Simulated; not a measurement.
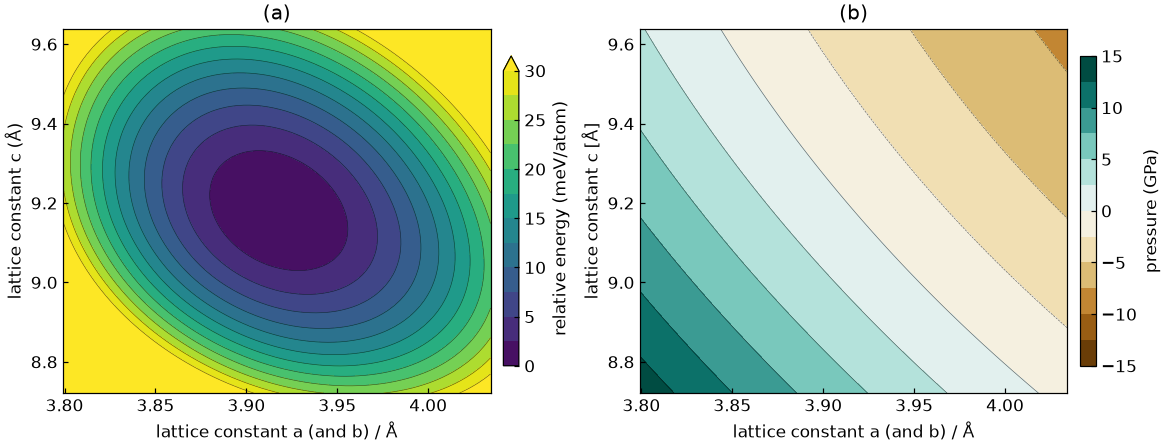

ZrGa₃ (I4/mmm, No. 139; 4 atoms in the cell). The energy is mapped over the lattice constants a and c of the conventional cell. Coordinates scanned: (1) lattice constant a (and b); (2) lattice constant c. Nothing is relaxed (symmetry fixes all fractional coordinates). The grid has 7 × 7 points. Energies: meV/atom, counted from the lowest grid point. All numbers below come from DFT PBE, scalar-relativistic, plane waves, PAW. Settings: cutoff 420 eV, k-mesh 14×14×14, gaussian smearing 0.15 eV, no spin polarisation.

Panel (a) is the energy and panel (b) the computed pressure on the same grid.

In the figure: filled contours, one colour for all values above the top of the scale. Between grid points the surface is interpolated.

How does the pressure vary over the map, and what is it at the lowest grid point?

Answer. It runs from −8.1 GPa at lattice constant a (and b) = 4.034 Å, lattice constant c = 9.639 Å to 14.1 GPa at lattice constant a (and b) = 3.799 Å, lattice constant c = 8.721 Å. At the lowest grid point, lattice constant a (and b) = 3.917 Å, lattice constant c = 9.180 Å, it is 0.0 GPa.

Timing: the run behind this (4 atoms in its input) needed 24 min on 2 threads of Arm Neoverse N1. Command: `dft run input.yaml --threads 2 --pin off --max-ram 4096MiB --backend cpu --events-out ev --progress --plain --runs-dir out`. The host was shared with other jobs. The program was a development build.
